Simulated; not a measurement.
## A series of single points on HfO₂

System: HfO₂ (3 atoms in the cell).
Method: DFT PBE, scalar-relativistic, plane waves, PAW, no spin polarisation.

The 7 runs differ only in the geometry, by a strain of the cell at fixed fractional positions. Against run 4, the strain is εyz = η. The structure derives from an entry of the Crystallography Open Database.

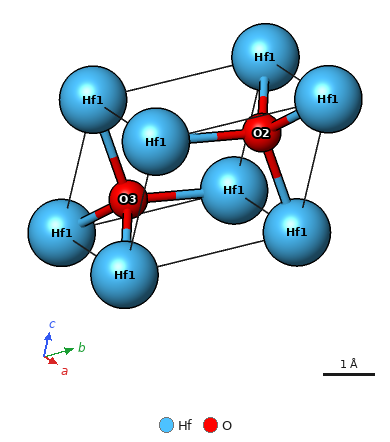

Figure 1. The structure of run 4 (ball-and-stick view of the reduced cell, seen slightly off an axis; atoms are numbered from 1 in the order of the input).

## Input of run 4
```yaml
crystal:
  lattice:
    - [0.0, 2.5615497894, 2.5615497894]
    - [2.5488057606, 0.0127440288, 2.5488057606]
    - [2.5488057606, 2.5488057606, 0.0127440288]
  atoms:
    - { symbol: Hf, position: [0.0, 0.0, 0.0] }
    - { symbol: O, position: [0.25, 0.25, 0.25] }
    - { symbol: O, position: [0.75, 0.75, 0.75] }
basis:
  ecutwfc: 420
kpoints:
  mp_grid: { grid: [8, 8, 8] }
hamiltonian:
  xc: pbe
scf:
  occupations: { method: gaussian, width: 0.05 }
output:
  forces: true
  stress: true
  eigenvalues: true
```

Command:
```bash
dft run input.yaml --threads 1 --pin off --max-ram 2560MiB --backend cpu --events-out ev --progress --plain --runs-dir out
```

Lattice vectors (Å) and fractional positions of run 4:
```
   0.000000    2.561550    2.561550
   2.548806    0.012744    2.548806
   2.548806    2.548806    0.012744
Hf  0.000000  0.000000  0.000000
O   0.250000  0.250000  0.250000
O   0.750000  0.750000  0.750000
```

Run 6 differs from it as follows:
```diff
-    - [0.0, 2.5615497894, 2.5615497894]
-    - [2.5488057606, 0.0127440288, 2.5488057606]
-    - [2.5488057606, 2.5488057606, 0.0127440288]
+    - [0.0, 2.587037847, 2.587037847]
+    - [2.5488057606, 0.0382320864, 2.5488057606]
+    - [2.5488057606, 2.5488057606, 0.0382320864]
```

## Results, with one run withheld

| run | strain parameter η (%) | free energy per atom, from the lowest run given (meV) | pressure (GPa) | gap on the mesh (eV) |
| --- | --- | --- | --- | --- |
| 1 | −2.5001 | 4.82 | 0.45 | 3.76 |
| 2 | −1.5000 | 1.18 | 0.11 | 3.75 |
| 3 | −0.2500 | 0.00 | 0.00 | 3.75 |
| 4 | 0.0000 | 0.26 | 0.02 | 3.75 |
| 5 | 0.2500 | 0.63 | 0.06 | 3.75 |
| 6 | 1.0000 | ? | ? | ? |
| 7 | 1.2500 | 3.67 | 0.34 | 3.75 |

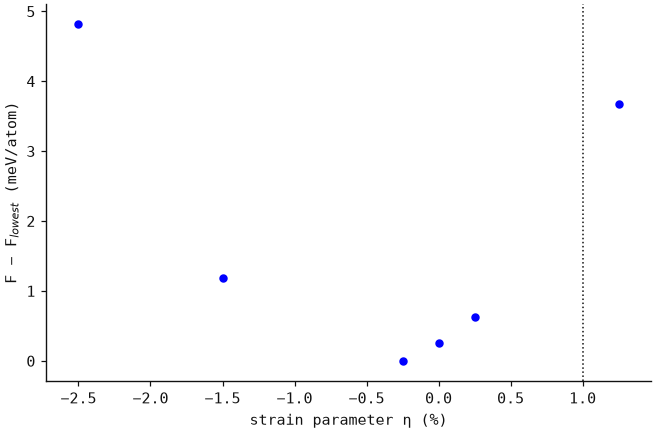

Figure 2. Free energy per atom of the runs given; the dotted line marks run 6.

Estimate the energy of run 6 from the others.

A cubic polynomial in the coordinate, fitted to the 6 runs given, misses them by at most 0.02 meV per atom. With x = η + 0.4583, it reads F = −0.050679 + 0.089471 x + 1.2183 x² + 0.002848 x³ (meV per atom). At run 6 it gives 2.68 meV per atom, and the run itself gives 2.69. The fit has its minimum at η = −0.4950 %.

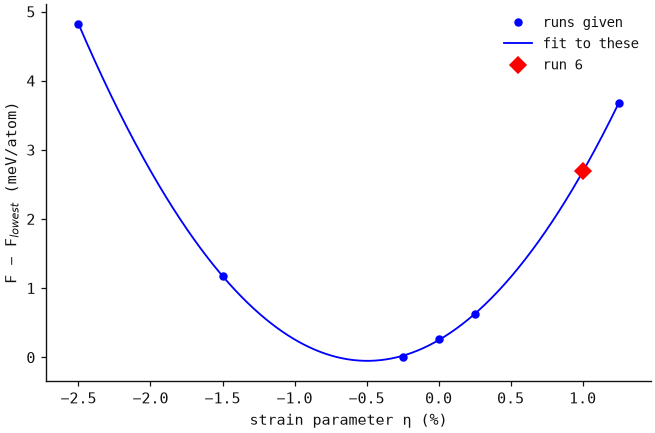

Figure 3. The fit and the withheld run.

## Output, shortened to warnings, some set-up lines, iterations and results (run 6)
```
Basis set: ecut = 420 eV, 635 PW (Γ), exchange–correlation on 50×50×50 points (8 copies of the dense FFT grid, shifted against one another)
Symmetry: 8 space group operations
k-points: 95 of 512
Initial density: superposition of atomic densities (neutral atoms: chi_scale 0, normalization atom), corrected by the library's trained network
[...]
SCF iter   1: F=—  HF=-16861.400830 eV  |F-HF|=—  |Δ(HF+E_count)|=         —  Δρ=2.39e-3  dr2=1.34e-3  ethr=1.77e-3  ⟨swp⟩=4.5  Hψ=8007  notcnv=0
SCF iter   2: F=—  HF=-16861.401742 eV  |F-HF|=—  |Δ(HF+E_count)|=   9.12e-4  Δρ=1.80e-3  dr2=7.56e-4  ethr=3.54e-6  ⟨swp⟩=2.0  Hψ=4542  notcnv=0
SCF iter   3: F=—  HF=-16861.401655 eV  |F-HF|=—  |Δ(HF+E_count)|=   8.66e-5  Δρ=6.87e-4  dr2=5.96e-5  ethr=1.99e-6  ⟨swp⟩=2.0  Hψ=3227  notcnv=0
SCF iter   4: F=—  HF=-16861.401929 eV  |F-HF|=—  |Δ(HF+E_count)|=   2.74e-4  Δρ=1.12e-4  dr2=3.43e-6  ethr=1.57e-7  ⟨swp⟩=2.0  Hψ=3884  notcnv=0
SCF iter   5: F=—  HF=-16861.401928 eV  |F-HF|=—  |Δ(HF+E_count)|=   4.66e-7  Δρ=5.14e-5  dr2=5.76e-7  ethr=9.03e-9  ⟨swp⟩=2.9  Hψ=4015  notcnv=0
SCF iter   6: F=-16861.401928 eV  HF=-16861.401928 eV  |F-HF|=3.92e-8  |Δ(HF+E_count)|=   7.39e-8  Δρ=1.38e-5  dr2=2.84e-8  ethr=2.63e-10  ⟨swp⟩=5.7  Hψ=10077  notcnv=0
SCF 1 converged in 6 iterations: F = -16861.401928 eV  dr2 = 2.84e-8
SCF converged after 6 iterations
Free energy (F): -16861.401928 eV
Harris-Foulkes:  -16861.401928 eV  (|F-HF|=3.92e-8)
Internal energy: -16861.401928 eV  (E = F + TS)
E sigma→0 (E₀):  -16861.401928 eV
Fermi energy:    17.605008 eV
--- Per-component energies (eV) ---
  E_band       = 40.378198
  E_kinetic    = 770.845416
  E_local      = -5783.479518  (includes V_loc(G=0)·N_el)
  E_nonlocal   = -1147.442206
  E_hartree    = 2649.664958
  E_xc         = -447.598663
  E_vxc        = -454.619060  (∫ρ·V_xc dr)
  E_paw        = -7242.422024  (= ΣΔE_a)
  E_vpaw       = 1355.737066  (= ΣTr[D̂ρ^β])
  E_aug_tail   = 0.004989  (compensation charges beyond the density's cutoff)
  E_ewald      = -5660.974881
  E_smearing   = -0.000000  (= −TS)
  E_closure    = -0.000000  (closes the sum)
  Σ components = -16861.401928   (vs F -16861.401928, Δ=0.00e0)
--- Forces (eV/Å), atoms counted from 1 ---
  atom   1  Hf     0.00000000     0.00000000     0.00000000
  atom   2  O     -0.20187089     0.00000000     0.00000000
  atom   3  O      0.20187089    -0.00000000    -0.00000000
  max |Σ_I F_I| component: 8.67e-19 eV/Å
--- Stress (GPa, compression-positive) ---
        0.231692      -0.000000      -0.000000
       -0.000000       0.260430      -2.652213
       -0.000000      -2.652213       0.260430
  P = ⅓ Tr σ = 0.2509 GPa (2.509 kbar)
```

Notes: Spin–orbit coupling is left out, which matters for Hf.

Time and hardware: 7 timed runs behind this (PBE single point; inputs of 3 atoms) took 3.5 to 3.8 s of wall time each (median 3.6 s), on one thread of Intel Xeon Platinum 8259CL (Skylake/Cascade Lake). The hosts were shared, so the times are rough. The program was a development build.
